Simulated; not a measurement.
# Geometry relaxation, with input and output: Si$_{16}$C$_{16}$N (part 1 of 4)

The run: geometry relaxation of Si$_{16}$C$_{16}$N (slab, 33 atoms in the cell). Method and program: DFT PBE, scalar-relativistic, plane waves, PAW, PAW set soft_1, spin-polarised.

The structure derives from an entry of the Crystallography Open Database. The input holds or restrains some coordinates. Forces given for the steps count only the free coordinates. Figures and captions count atoms from 1; the log counts them from 0 in places.

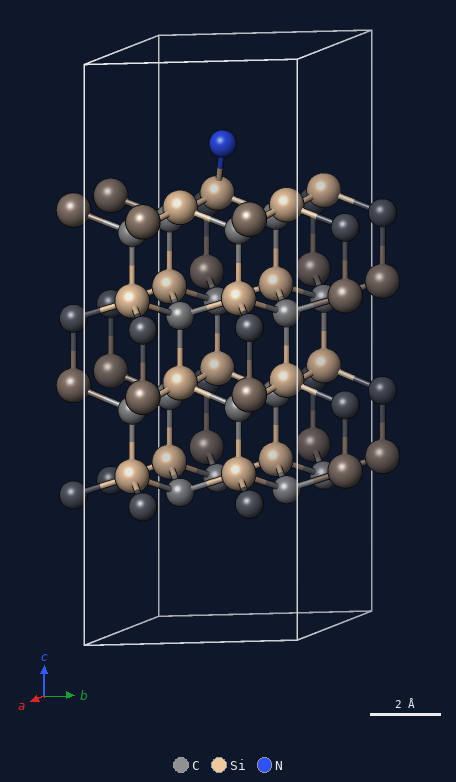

*The input geometry (ball-and-stick view of the cell of the calculation, with the vacuum cut short, seen slightly off an axis; neighbours outside the cell are drawn fainter). An atom can appear more than once, as a periodic image.*

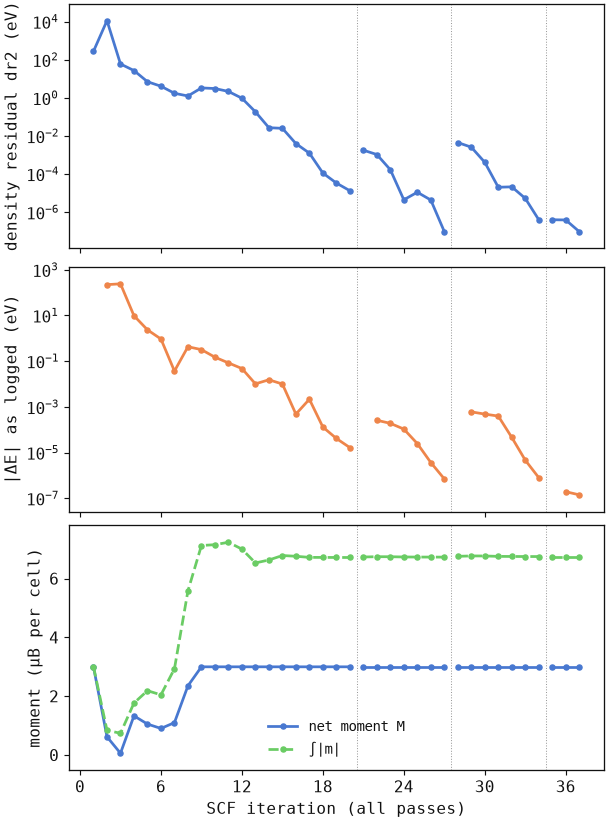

*Convergence of the self-consistent field: density residual dr2, size of the energy change and magnetic moment against the SCF iteration. The dotted lines part the SCF passes of the relaxation: geometry steps, rejected trials and re-solves on a re-selected basis.*

The passes take 20, 7, 7 and 3 iterations. The net moment starts and ends at 3.0 μB per cell, with excursions between 0.1 and 3.0 on the way.

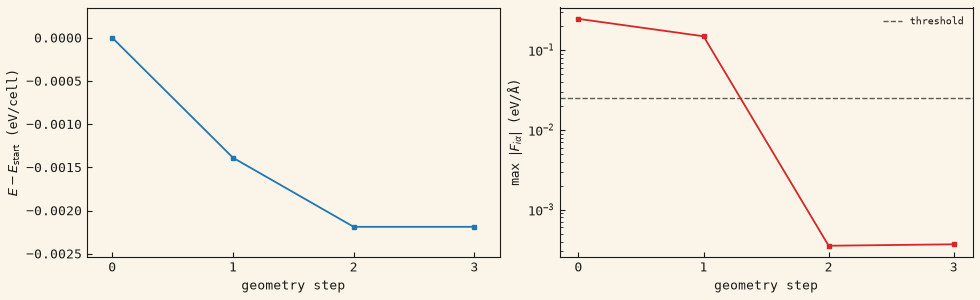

*Progress of the restrained relaxation, step by step (the first geometry is step 0 here and step 1 in the log).*

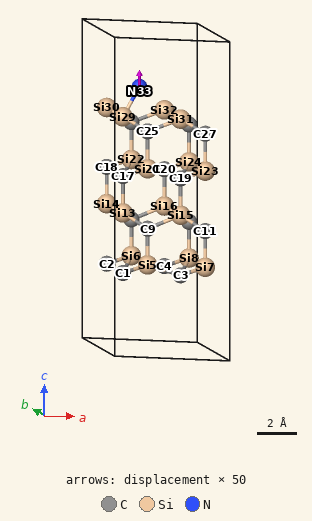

*The starting structure with the displacements as pink arrows, magnified 50 times (ball-and-stick view of the cell of the calculation, with the vacuum cut short, seen slightly off an axis).*

N33 moves most: 0.018 Å. Si and C stay in place. The cell doesn't change. Among the contacts that change: Si29–N33 1.789 → 1.804 Å. The energy falls by 2.2 meV per cell of the calculation in 3 geometry steps. Largest force component: 0.25 eV/Å at the start, 0.00037 eV/Å at the end. (Atoms are counted from 1 in the order of the input.)

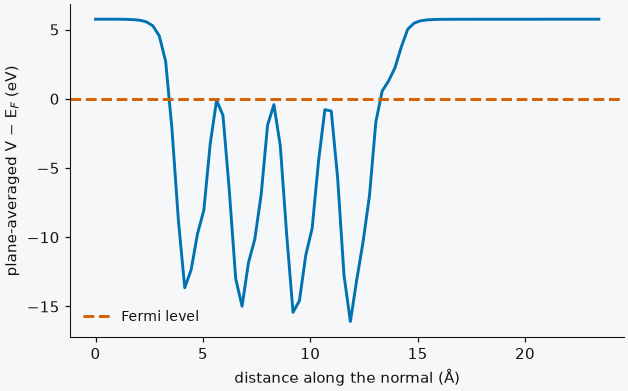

*Plane average of the electrostatic potential energy of an electron across the cell, from the Fermi level.*

The vacuum level lies 5.74 eV above the Fermi level.

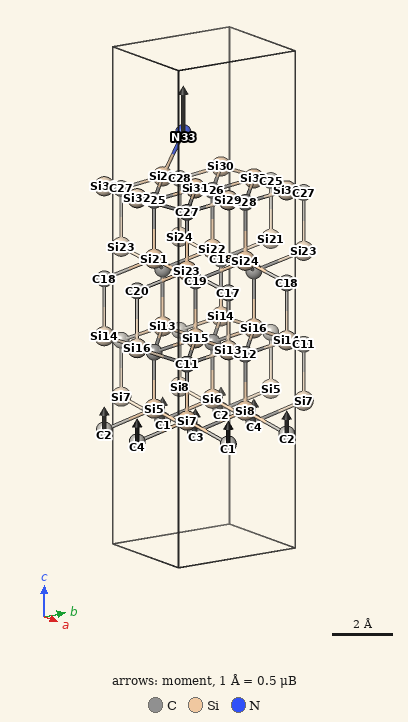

*Magnetic moments of the sites as black arrows (ball-and-stick view of the cell of the calculation, with the vacuum cut short, seen slightly off an axis; neighbours outside the cell are drawn fainter; atoms are numbered from 1 in the order of the input); small moments hardly show. The run is collinear, so the axis drawn is arbitrary.*

Site moments: N33 (0.79 μB); C1, C2, C3, C4 (0.40 μB); Si30 (−0.10 μB); Si31, Si32 (−0.09 μB); C9, C10, C11, C12 (0.06 μB). They are counted near the atoms and needn't add up to the moment of the cell.

The input that produced these results follows, with the program's output.

Input:
```yaml
crystal:
  lattice:
    - [6.1840294409, 0.0, 0.0]
    - [-3.0920147204, 5.3555265936, 0.0]
    - [0.0, 0.0, 23.7337139797]
  atoms:
    - { symbol: C, position: [0.1666666667, 0.3333333333, 0.1685366228] }
    - { symbol: C, position: [0.1666666667, 0.8333333333, 0.1685366228] }
    - { symbol: C, position: [0.6666666667, 0.3333333333, 0.1685366228] }
    - { symbol: C, position: [0.6666666667, 0.8333333333, 0.1685366228] }
    - { symbol: Si, position: [0.3333333333, 0.1666666667, 0.1950728295] }
    - { symbol: Si, position: [0.3333333333, 0.6666666667, 0.1950728295] }
    - { symbol: Si, position: [0.8333333333, 0.1666666667, 0.1950728295] }
    - { symbol: Si, position: [0.8333333333, 0.6666666667, 0.1950728295] }
    - { symbol: C, position: [0.3333333333, 0.1666666667, 0.275427203] }
    - { symbol: C, position: [0.3333333333, 0.6666666667, 0.275427203] }
    - { symbol: C, position: [0.8333333333, 0.1666666667, 0.275427203] }
    - { symbol: C, position: [0.8333333333, 0.6666666667, 0.275427203] }
    - { symbol: Si, position: [0.1666666667, 0.3333333333, 0.3019634097] }
    - { symbol: Si, position: [0.1666666667, 0.8333333333, 0.3019634097] }
    - { symbol: Si, position: [0.6666666667, 0.3333333333, 0.3019634097] }
    - { symbol: Si, position: [0.6666666667, 0.8333333333, 0.3019634097] }
    - { symbol: C, position: [0.1666666667, 0.3333333333, 0.3835926796] }
    - { symbol: C, position: [0.1666666667, 0.8333333333, 0.3835926796] }
    - { symbol: C, position: [0.6666666667, 0.3333333333, 0.3835926796] }
    - { symbol: C, position: [0.6666666667, 0.8333333333, 0.3835926796] }
    - { symbol: Si, position: [0.3333333333, 0.1666666667, 0.4085741662] }
    - { symbol: Si, position: [0.3333333333, 0.6666666667, 0.4085741662] }
    - { symbol: Si, position: [0.8333333333, 0.1666666667, 0.4085741662] }
    - { symbol: Si, position: [0.8333333333, 0.6666666667, 0.4085741662] }
    - { symbol: C, position: [0.3333333333, 0.1666666667, 0.4915765067] }
    - { symbol: C, position: [0.3333333333, 0.6666666667, 0.4915765067] }
    - { symbol: C, position: [0.8333333333, 0.1666666667, 0.4915765067] }
    - { symbol: C, position: [0.8333333333, 0.6666666667, 0.4915765067] }
    - { symbol: Si, position: [0.1666666667, 0.3333333333, 0.5154572095] }
    - { symbol: Si, position: [0.1666666667, 0.8333333333, 0.5154572095] }
    - { symbol: Si, position: [0.6666666667, 0.3333333333, 0.5154572095] }
    - { symbol: Si, position: [0.6666666667, 0.8333333333, 0.5154572095] }
    - { symbol: "N", position: [0.3333333333, 0.4166666667, 0.58077599], spin: 3.0 }
basis:
  ecutwfc: 420
kpoints:
  mp_grid: { grid: [6, 6, 1] }
hamiltonian:
  xc: pbe
  pseudopotentials: { kind: paw, paw: { folder: soft_1 } }
scf:
  occupations: { method: gaussian, width: 0.05 }
output:
  forces: true
  eigenvalues: true
  populations: true
magnetization:
  spin_polarized: true
relax:
  adjacent_minimum: "off"
  f_tol: 0.025
  max_steps: 16
  constraints:
    - { sites: [0, 1, 2, 3, 4, 5, 6, 7, 8, 9, 10, 11, 12, 13, 14, 15, 16, 17, 18, 19, 20, 21, 22, 23, 24, 25, 26, 27, 28, 29, 30, 31] }
    - { sites: [32], fix: xy }
efield:
  axis: 3
  dipole_correction: true
  ramp_width: 0.04
```

Command:
```bash
dft run input.yaml --threads 4 --pin off --max-ram 12288MiB --backend cpu --events-out ev --progress --plain --runs-dir out
```

The program's output:
```
Engine: dft, x86_64-unknown-linux-gnu
Pseudopotentials: kind: paw
Pseudopotential: C, paw, valence charge 4, recommended cutoff 420 eV (normal), [file]
Pseudopotential: Si, paw, valence charge 4, recommended cutoff 420 eV (normal), [file]
Pseudopotential: N, paw, valence charge 5, recommended cutoff 420 eV (normal), [file]
Functional definition: PBE
  parameter kappa = 0.804
  parameter beta = 0.06672455060314922
  exchange = pbe_x(kappa = kappa, mu = beta*pi^2/3)
  correlation = pbe_c(beta = beta)
Crystal: 33 atoms, lattice volume = 786.031 Å³
Basis set: ecut = 420 eV, 15385 PW (Γ), exchange–correlation on 90×90×320 points (8 copies of the dense FFT grid, shifted against one another)
Bands: 101, of which v1, the nominal top of the filled ones, is band 67 counted from 1 (66 counted from 0)
Symmetry: 2 space group operations
k-points: 13 of 36 (time reversal used)
Non-local potential: C, projectors of the file, l = 0: 2, l = 1: 2, l = 2: 1
Non-local potential: Si, projectors of the file, l = 0: 2, l = 1: 2, l = 2: 1
Non-local potential: N, projectors of the file, l = 0: 2, l = 1: 2, l = 2: 1
PAW form: soft (Blöchl's): semilocal exchange-correlation on the pseudo side does not see the compensation charge
PAW one-centre angular grid: C, 110 points (default); XC on 64 Gauss nodes
PAW one-centre angular grid: Si, 110 points (default); XC on 64 Gauss nodes
PAW one-centre angular grid: N, 110 points (default); XC on 64 Gauss nodes
Initial density: superposition of atomic densities (neutral atoms: chi_scale 0, normalization atom)
Starting moments: Σ|m| = 3 μB on 1 of 33 sites
Initial wavefunctions: pseudopotential atomic-orbital guess
Functional: x = pbe(κ = 0.804, μ = 0.2195149727645171), c = pbe(β = 0.06672455060314922)
```

Run time: a run of the PBE relaxation behind this (33 atoms in its input) took 79 s of wall time on 4 threads of AMD EPYC 9R45 (Zen 5), with a peak memory of 2.9 GiB. The host was shared, so the time is rough. The program was a development build.
